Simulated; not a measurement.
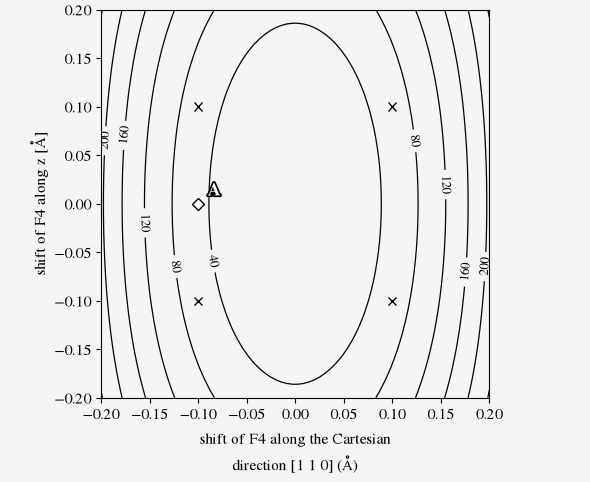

SnF₄ (I4/mmm, No. 139; 5 atoms in the cell). Atom F4 is moved over a plane while all other atoms and the cell stay fixed (its periodic images move with it) (x along [1 0 0], y along [0 1 0], z along [0 0 1] of the conventional cell). First axis: shift of F4 along the Cartesian direction [1 1 0]. Second axis: shift of F4 along z. Grid: 5 × 5 points; 8 points were computed and 13 follow by symmetry. At 4 points there is no value. Points are written as (first, second). Energies are in meV per cell, from the lowest grid point. The reference cell is the one listed in the database, not relaxed at this level. These are results of DFT LDA, scalar-relativistic, plane waves, PAW, not measurements. Settings: cutoff 420 eV, k-mesh 8×8×8, gaussian smearing 0.05 eV, no spin polarisation.

The picture shows contour lines labelled in meV, crosses at grid points without a value, the point A. Between grid points the surface is interpolated.

Question: Which way does the force act at A, and how strong is it?

Answer: A, at (−0.1 Å, 0.0 Å), is not a stationary point. The computed force is 1 eV/Å in the plane, pointing right in the picture (components 1.0 and 0.0 eV/Å).
